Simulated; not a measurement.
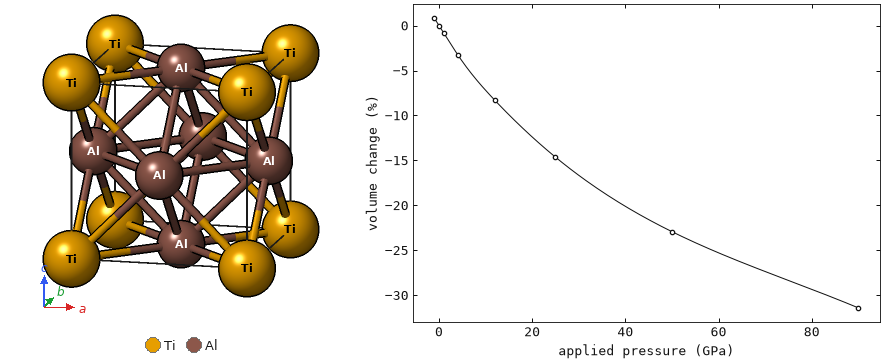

Plotted: volume change against applied pressure for TiAl₃, space group Pm-3m (No. 221). The conventional cell is drawn beside the plot.

The given structure:
```
Ti Al
1.0
     3.95567    0.00000    0.00000
     0.00000    3.95567    0.00000
     0.00000    0.00000    3.95567
Ti Al
1 3
Cartesian
  0.0000 0.0000 0.0000
  1.9778 1.9778 0.0000
  1.9778 0.0000 1.9778
  0.0000 1.9778 1.9778
```

Computed with an electronic-structure code: volume, enthalpy and cell of a crystal along a series of hydrostatic pressures at zero temperature, keeping its symmetry; changes are against the given cell; the k mesh follows the cell and the gap; plane waves with PAW datasets, Γ-centred k mesh; energies extrapolated to zero smearing. Level: r2SCAN, no spin polarisation.

- wave cutoff: 500 eV
- occupations: Gaussian
- k mesh at zero pressure: 10×10×10
- smearing width at zero pressure: 0.1 eV

From this curve and the settings, what does the calculation give for the change of a and enthalpy change at the same points?

The change of a falls from 0.28 % at applied pressure −1 GPa to −11.81 % at 90 GPa. The enthalpy change rises from −0.10 eV/atom at applied pressure −1 GPa to 6.97 eV/atom at 90 GPa.

```json
{"applied pressure (GPa)": "-1", "change of a (%)": "0.28", "enthalpy change (eV/atom)": "-0.10"}
{"applied pressure (GPa)": "0", "change of a (%)": "0.00", "enthalpy change (eV/atom)": "0.00"}
{"applied pressure (GPa)": "1", "change of a (%)": "-0.27", "enthalpy change (eV/atom)": "0.10"}
{"applied pressure (GPa)": "4", "change of a (%)": "-1.09", "enthalpy change (eV/atom)": "0.38"}
{"applied pressure (GPa)": "12", "change of a (%)": "-2.85", "enthalpy change (eV/atom)": "1.11"}
{"applied pressure (GPa)": "25", "change of a (%)": "-5.14", "enthalpy change (eV/atom)": "2.22"}
{"applied pressure (GPa)": "50", "change of a (%)": "-8.32", "enthalpy change (eV/atom)": "4.17"}
{"applied pressure (GPa)": "90", "change of a (%)": "-11.81", "enthalpy change (eV/atom)": "6.97"}
```

Caveats: far from the equilibrium volume.

Cost: 8 timed runs behind this (inputs of 4 atoms) took 6.8 to 48 s of wall time each (median 24 s), on 1 to 2 threads of Arm Neoverse V1 or Arm Neoverse V2. Of these: r2SCAN cell relaxation, 6.8 s on 2 threads. Launch command of the longest: `dft run input.yaml --threads 1 --pin off --max-ram 2560MiB --backend cpu --events-out ev --progress --plain --runs-dir out`. The hosts were shared, so the times are rough. The program was a development build.
